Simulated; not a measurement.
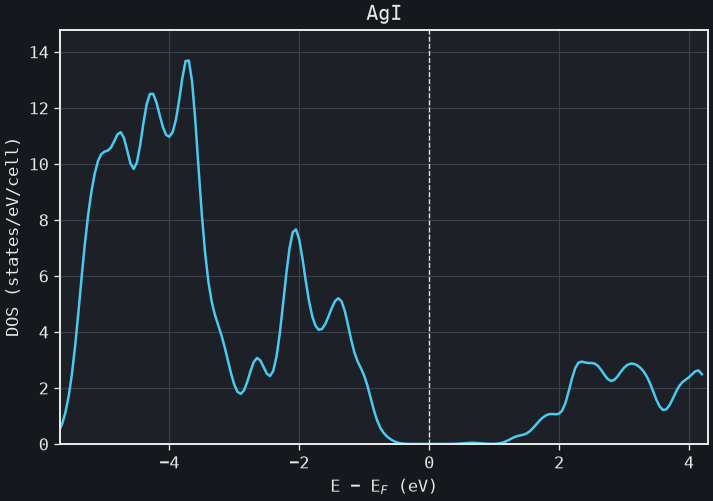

Density of states. Energies are counted from the Fermi level. The curve is built from the levels of the k mesh with Gaussians 0.3 eV wide, which also blur the band edges.

System: AgI, space group P4/nmm (No. 129), 4 atoms in the cell.

```cif
data_structure
_symmetry_space_group_name_H-M 'P 1'
_symmetry_Int_Tables_number 1
_cell_length_a 4.3953
_cell_length_b 4.3953
_cell_length_c 6.4314
_cell_angle_alpha 90.000
_cell_angle_beta 90.000
_cell_angle_gamma 90.000
_cell_volume 124.25
loop_
_atom_site_label
_atom_site_type_symbol
_atom_site_fract_x
_atom_site_fract_y
_atom_site_fract_z
_atom_site_occupancy
Ag1 Ag 0.00000 0.00000 0.00000 1
Ag2 Ag 0.50000 0.50000 0.00000 1
I1 I 0.00000 0.50000 0.70862 1
I2 I 0.50000 0.00000 0.29138 1
```

Computed with an electronic-structure code: DFT, PBE, plane waves, PAW, no spin polarisation, 6×6×4 k mesh, 420 eV cutoff, Fermi-Dirac smearing of 0.02 eV.

### Metal or insulator, going by the density of states?

There is a gap; over the k points computed it is 1.34 eV (direct among those points).

Spin-orbit coupling is left out, which matters for I.

Time and hardware: the PBE single point behind this (4 atoms in its input) needed 3 s of wall time on 4 threads of Arm Neoverse V1, with a peak memory of 0.49 GiB. Launch command: `dft run input.yaml --threads 4 --pin off --max-ram 4608MiB --backend cpu --events-out ev --progress --plain --runs-dir out`. The host was shared, so the time is rough. The program was a development build.
